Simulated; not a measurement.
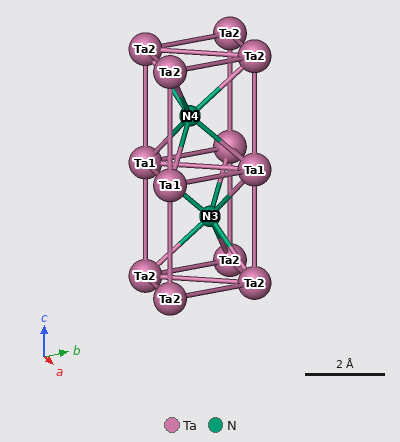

**Figure 1.** The structure as given in the input (ball-and-stick view of the cell of the calculation, seen slightly off an axis; atoms are numbered from 1 in the order of the input). An atom can appear more than once, as a periodic image.

# Two runs on TaN

System: TaN (P6₃/mmc, 4 atoms in the cell).
Method of run 1: Kohn-Sham DFT of a periodic cell, RPBE with D3(BJ), built-in PAW, no spin polarisation.

The structure derives from a Materials Project entry. Text and figures count atoms from 1; the logs count them from 0 in places.

Input file, run 1:
```yaml
crystal:
  lattice:
    - [2.9217699809, 0.0, 0.0]
    - [-1.4608849905, 2.5303270275, 0.0]
    - [0.0, 0.0, 5.916515]
  atoms:
    - { symbol: Ta, position: [0.0, 0.0, 0.5] }
    - { symbol: Ta, position: [0.0, 0.0, 0.0] }
    - { symbol: "N", position: [0.3333333333, 0.6666666667, 0.25] }
    - { symbol: "N", position: [0.6666666667, 0.3333333333, 0.75] }
hamiltonian:
  xc: rpbe
  pseudopotentials: { kind: paw }
  dispersion: d3bj
kpoints:
  mp_grid: { grid: [10, 10, 5] }
scf:
  occupations: { method: fermi_dirac, width: 0.05 }
output:
  forces: true
  stress: true
  eigenvalues: true
relax:
  f_tol: 0.01
  max_steps: 40
  cell: { stress_tol: 0.05 }
```

Command:
```bash
dft run input.yaml --threads 2 --pin off --max-ram 5632MiB --backend cpu --events-out ev --progress --plain --runs-dir out
```

Hardware: 2 threads of Arm Neoverse N1, 24 GiB of memory available, shared host.

Output, shortened to warnings, some set-up lines, iterations and results (run 1):
```
Basis set: ecut = 420 eV, 847 PW (Γ), exchange–correlation on 40×40×80 points (8 copies of the dense FFT grid, shifted against one another)
Symmetry: 24 space group operations
k-points: 42 of 500
Initial density: superposition of atomic densities (neutral atoms: chi_scale 0, normalization atom), corrected by the library's trained network
[...]
SCF iter   1: F=—  HF=-20674.928823 eV  |F-HF|=—  |Δ(HF+E_count)|=         —  Δρ=7.91e-3  dr2=1.64e-2  ethr=1.77e-3  ⟨swp⟩=5.8  Hψ=4252  notcnv=0
SCF iter   2: F=—  HF=-20674.926867 eV  |F-HF|=—  |Δ(HF+E_count)|=   1.96e-3  Δρ=4.46e-3  dr2=6.47e-3  ethr=4.54e-5  ⟨swp⟩=1.1  Hψ=1267  notcnv=0
SCF iter   3: F=—  HF=-20674.925739 eV  |F-HF|=—  |Δ(HF+E_count)|=   1.13e-3  Δρ=1.41e-3  dr2=7.27e-4  ethr=1.80e-5  ⟨swp⟩=2.2  Hψ=1277  notcnv=0
SCF iter   4: F=—  HF=-20674.925558 eV  |F-HF|=—  |Δ(HF+E_count)|=   1.81e-4  Δρ=3.65e-4  dr2=4.13e-5  ethr=2.02e-6  ⟨swp⟩=2.0  Hψ=1324  notcnv=0
SCF iter   5: F=—  HF=-20674.925543 eV  |F-HF|=—  |Δ(HF+E_count)|=   1.48e-5  Δρ=6.70e-5  dr2=1.38e-6  ethr=1.15e-7  ⟨swp⟩=2.2  Hψ=1519  notcnv=0
[... 47 lines ...]
SCF iter   3: F=—  HF=-20675.537068 eV  |F-HF|=—  |Δ(HF+E_count)|=   1.18e-8  Δρ=2.20e-6  dr2=1.30e-9  ethr=1.93e-10  ⟨swp⟩=2.0  Hψ=1344  notcnv=0
SCF iter   4: F=—  HF=-20675.537068 eV  |F-HF|=—  |Δ(HF+E_count)|=  6.08e-10  Δρ=9.15e-7  dr2=1.97e-10  ethr=3.61e-12  ⟨swp⟩=2.7  Hψ=1678  notcnv=0
SCF iter   5: F=-20675.537068 eV  HF=-20675.537068 eV  |F-HF|=7.28e-12  |Δ(HF+E_count)|=  4.37e-11  Δρ=3.19e-7  dr2=3.13e-11  ethr=1.00e-12  ⟨swp⟩=5.0  Hψ=3551  notcnv=0
SCF 8 converged in 5 iterations: F = -20675.537068 eV  dr2 = 3.13e-11
relax step   8: F+E_penalty+E_count = -20675.53706829 eV  Δ(F+E_penalty+E_count) = +8.489e-5 eV  max|allowed force component| = 2.128e-16 eV/Å  Δτ_max = 0.0000 Å  P = +0.002 …
basis re-selected at this cell: Δ(F+E_penalty+E_count) = +8.489e-5 eV, ΔP = -0.001 GPa vs the last step (what re-selecting the basis moved, of the pressure what is left beyond the Pulay correction that the steps carried, after the strain that the cell walked since its last selection, with what the …
SCF converged after 5 iterations
Free energy (F): -20675.537068 eV
Harris-Foulkes:  -20675.537068 eV  (|F-HF|=7.28e-12)
Internal energy: -20675.527657 eV  (E = F + TS)
E sigma→0 (E₀):  -20675.532363 eV
Entropy (-TS):   -0.009411 eV (-2.353 meV/atom)
Fermi energy:    22.645910 eV
--- Per-component energies (eV) ---
  E_band       = -20.543133
  E_kinetic    = 1016.875938
  E_local      = -1063.932854  (includes V_loc(G=0)·N_el)
  E_nonlocal   = 120.505151
  E_hartree    = 371.609457
  E_xc         = -565.600501
  E_vxc        = -571.242946  (∫ρ·V_xc dr)
  E_paw        = -17078.175829  (= ΣΔE_a)
  E_vpaw       = -265.967921  (= ΣTr[D̂ρ^β])
  E_aug_tail   = 0.000563  (compensation charges beyond the density's cutoff)
  E_ewald      = -3464.509261
  E_disp       = -12.208088  (pairwise vdW)
  E_core_change = -0.092234  (= ΣΔE_core)
  E_smearing   = -0.009411  (= −TS)
  E_closure    = 0.000000  (closes the sum)
  Σ components = -20675.537068   (vs F -20675.537068, Δ=0.00e0)
--- Forces (eV/Å), atoms counted from 1 ---
  atom   1  Ta    -0.00000000     0.00000000     0.00000000
  atom   2  Ta     0.00000000     0.00000000    -0.00000000
  atom   3  N      0.00000000     0.00000000     0.00000000
  atom   4  N     -0.00000000    -0.00000000    -0.00000000
  max |Σ_I F_I| component: 3.70e-17 eV/Å
--- Stress (GPa, compression-positive) ---
        0.003841      -0.000000      -0.000000
       -0.000000       0.003841      -0.000000
       -0.000000      -0.000000      -0.002701
  P = ⅓ Tr σ = 0.0017 GPa (0.017 kbar)
--- Relaxed structure (6 steps of the walk, 6 accepted, 2 SCFs on fresh bases) ---
  F+E_penalty+E_count = -20675.53706829 eV   max|allowed force component| = 2.128e-16 eV/Å   (the final SCF, on the basis selected at the relaxed cell)
  cell:  # Å, volume = 39.0462 Å³
    - [2.8083241639600103, 2.774664980373282e-11, -3.8774196328677927e-29]
    - [-1.4041620820040346, 2.432080068037191, -3.398268421894726e-18]
    - [-9.486477710628691e-33, -7.945971360171858e-18, 5.716814408129891]
  atoms:
[...]
```

Run 2 used a changed input.

The two runs side by side:

| quantity | run 1 | run 2 |
| --- | --- | --- |
| outcome | converged | converged |
| free energy per atom (eV) | −5168.8843 | −5166.6188 |
| energy per atom, smearing taken to zero (eV) | −5168.8831 | −5166.6176 |
| gap on the mesh (eV) | 0.00 | 0.00 |
| pressure (GPa) | 0.00 | 0.00 |
| volume per atom (Å³) | 9.76 | 10.72 |
| largest force (eV/Å) | 0.000 | 0.000 |
| SCF iterations | 41 | 38 |
| irreducible k-points | 42 | 42 |
| wall time (shared host) | 16 s | 17 s |

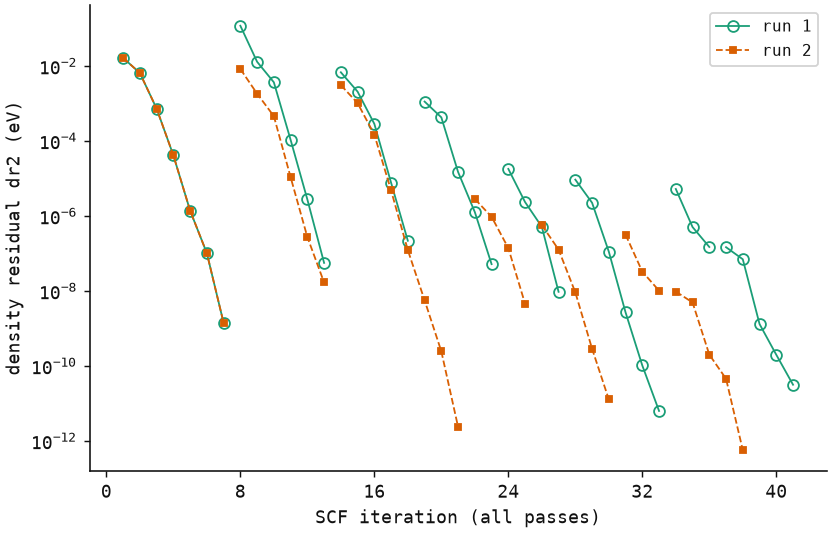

**Figure 2.** Convergence of the two runs: density residual dr2 against the SCF iteration. A break in a curve parts two SCF passes. Run 1 takes 41 iterations in all, and run 2 takes 38.

Which change of the input explains these differences?

The change (lines with − go, lines with + come):
```diff
-  dispersion: d3bj
+  dispersion: d4
```

The total energies belong to different models, so their difference says nothing on which is more stable or more accurate. The volume per atom goes from 9.76 to 10.72 Å³. The SCF takes 38 iterations over all geometry steps against 41.

Output, shortened to warnings, some set-up lines, iterations and results (run 2):
```
Basis set: ecut = 420 eV, 847 PW (Γ), exchange–correlation on 40×40×80 points (8 copies of the dense FFT grid, shifted against one another)
Symmetry: 24 space group operations
k-points: 42 of 500
Initial density: superposition of atomic densities (neutral atoms: chi_scale 0, normalization atom), corrected by the library's trained network
[...]
SCF iter   1: F=—  HF=-20666.460957 eV  |F-HF|=—  |Δ(HF+E_count)|=         —  Δρ=7.91e-3  dr2=1.64e-2  ethr=1.77e-3  ⟨swp⟩=5.8  Hψ=4252  notcnv=0
SCF iter   2: F=—  HF=-20666.459001 eV  |F-HF|=—  |Δ(HF+E_count)|=   1.96e-3  Δρ=4.46e-3  dr2=6.47e-3  ethr=4.54e-5  ⟨swp⟩=1.1  Hψ=1267  notcnv=0
SCF iter   3: F=—  HF=-20666.457873 eV  |F-HF|=—  |Δ(HF+E_count)|=   1.13e-3  Δρ=1.41e-3  dr2=7.27e-4  ethr=1.80e-5  ⟨swp⟩=2.2  Hψ=1277  notcnv=0
SCF iter   4: F=—  HF=-20666.457692 eV  |F-HF|=—  |Δ(HF+E_count)|=   1.81e-4  Δρ=3.65e-4  dr2=4.13e-5  ethr=2.02e-6  ⟨swp⟩=2.0  Hψ=1324  notcnv=0
SCF iter   5: F=—  HF=-20666.457677 eV  |F-HF|=—  |Δ(HF+E_count)|=   1.48e-5  Δρ=6.70e-5  dr2=1.38e-6  ethr=1.15e-7  ⟨swp⟩=2.2  Hψ=1519  notcnv=0
[... 42 lines ...]
SCF iter   3: F=—  HF=-20666.475284 eV  |F-HF|=—  |Δ(HF+E_count)|=  4.80e-10  Δρ=9.98e-7  dr2=1.99e-10  ethr=1.36e-11  ⟨swp⟩=2.0  Hψ=1343  notcnv=0
SCF iter   4: F=—  HF=-20666.475284 eV  |F-HF|=—  |Δ(HF+E_count)|=  1.06e-10  Δρ=5.48e-7  dr2=4.51e-11  ethr=1.00e-12  ⟨swp⟩=4.7  Hψ=3479  notcnv=0
SCF iter   5: F=-20666.475284 eV  HF=-20666.475284 eV  |F-HF|=3.64e-12  |Δ(HF+E_count)|=  1.82e-11  Δρ=5.02e-8  dr2=5.64e-13  ethr=1.00e-12  ⟨swp⟩=4.0  Hψ=2970  notcnv=0
SCF 7 converged in 5 iterations: F = -20666.475284 eV  dr2 = 5.64e-13
relax step   7: F+E_penalty+E_count = -20666.47528382 eV  Δ(F+E_penalty+E_count) = -1.630e-9 eV  max|allowed force component| = 2.313e-16 eV/Å  Δτ_max = 0.0000 Å  P = -0.001 …
basis re-selected at this cell: Δ(F+E_penalty+E_count) = -1.630e-9 eV, ΔP = -0.000 GPa vs the last step (what re-selecting the basis moved, of the pressure what is left beyond the Pulay correction that the steps carried, after the strain that the cell walked since its last selection, with what the …
SCF converged after 5 iterations
Free energy (F): -20666.475284 eV
Harris-Foulkes:  -20666.475284 eV  (|F-HF|=3.64e-12)
Internal energy: -20666.465334 eV  (E = F + TS)
E sigma→0 (E₀):  -20666.470309 eV
Entropy (-TS):   -0.009950 eV (-2.487 meV/atom)
Fermi energy:    20.490099 eV
--- Per-component energies (eV) ---
  E_band       = -94.410702
  E_kinetic    = 1001.318878
  E_local      = -1190.335695  (includes V_loc(G=0)·N_el)
  E_nonlocal   = 117.294782
  E_hartree    = 402.825455
  E_xc         = -561.289393
  E_vxc        = -565.416111  (∫ρ·V_xc dr)
  E_paw        = -17075.686867  (= ΣΔE_a)
  E_vpaw       = -262.923862  (= ΣTr[D̂ρ^β])
  E_aug_tail   = 0.000404  (compensation charges beyond the density's cutoff)
  E_ewald      = -3358.049762
  E_disp       = -2.450902  (pairwise vdW)
  E_core_change = -0.092234  (= ΣΔE_core)
  E_smearing   = -0.009950  (= −TS)
  E_closure    = -0.000000  (closes the sum)
  Σ components = -20666.475284   (vs F -20666.475284, Δ=0.00e0)
--- Forces (eV/Å), atoms counted from 1 ---
  atom   1  Ta    -0.00000000    -0.00000000    -0.00000000
  atom   2  Ta    -0.00000000    -0.00000000     0.00000000
  atom   3  N      0.00000000     0.00000000     0.00000000
  atom   4  N     -0.00000000    -0.00000000    -0.00000000
  max |Σ_I F_I| component: 2.10e-30 eV/Å
--- Stress (GPa, compression-positive) ---
       -0.001000      -0.000000      -0.000000
       -0.000000      -0.001000      -0.000000
       -0.000000      -0.000000      -0.001376
  P = ⅓ Tr σ = -0.0011 GPa (-0.011 kbar)
--- Relaxed structure (5 steps of the walk, 4 accepted, 2 SCFs on fresh bases) ---
  F+E_penalty+E_count = -20666.47528382 eV   max|allowed force component| = 2.313e-16 eV/Å   (the final SCF, on the basis selected at the relaxed cell)
  cell:  # Å, volume = 42.8735 Å³
    - [2.899699461448857, 2.8649449462880423e-11, -6.62966713167549e-30]
    - [-1.4498497307492395, 2.511213396940441, -5.809896463159864e-19]
    - [-2.8028229599584774e-33, -1.3584939495771888e-18, 5.887789924967567]
  atoms:
[...]
```

For both runs: Points of doubt noted for this run: forces on files of another functional. Spin–orbit coupling is left out, which matters for Ta.
